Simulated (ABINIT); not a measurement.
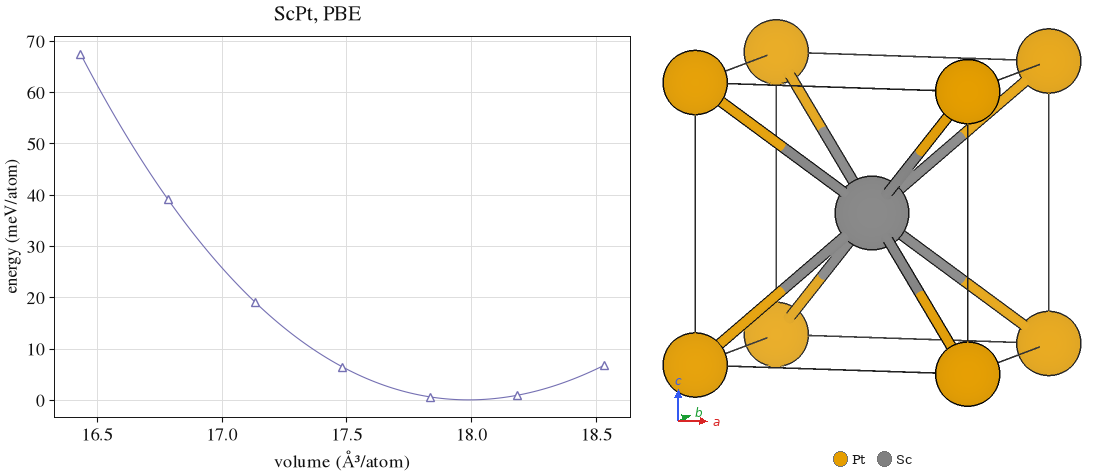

Plotted: energy against volume for ScPt, space group Pm-3m (No. 221). The conventional cell is drawn beside the plot.

Starting cell:
```yaml
crystal:
  lattice:
    - [3.27000, 0.00000, 0.00000]
    - [0.00000, 3.27000, 0.00000]
    - [0.00000, 0.00000, 3.27000]
  atoms:
    - { symbol: Pt, position: [0.00000, 0.00000, 0.00000] }
    - { symbol: Sc, position: [0.50000, 0.50000, 0.50000] }
```

Computed with ABINIT 10.8.3: plane-wave DFT, no spin polarisation; energies at scaled volumes of the given cell, shape and fractions fixed, counted from the fit's minimum, third-order Birch-Murnaghan fit. Level: PBE.

- k mesh: 8×8×8
- occupations: Fermi–Dirac
- smearing width: 0.05 eV
- potentials: JTH PAW PBE v2.0
- wave cutoff: 435.4 eV
- program settings: ecut fine grid 870.764 eV

From this curve and the settings, what does the calculation give for the pressure at the same points?

The pressure falls from 14.89 GPa at volume 16.43 Å³/atom to −3.93 GPa at 18.53 Å³/atom, and changes sign near 17.98 Å³/atom.

```
volume (Å³/atom)  pressure (GPa)
           16.43           14.89
           16.78           10.92
           17.13            7.31
           17.48            4.06
           17.83            1.11
           18.18           -1.55
           18.53           -3.93
```

Caveats: pressures at fixed basis lie under the slope of the energies; spin-orbit coupling left out, heavy elements.

Run time: the PBE equation of state behind this (2 atoms in its input) needed 3 min (wall time) on one thread of Arm Neoverse V1. The command was `abinit run.abi > log 2>&1`. The host was shared with other jobs.
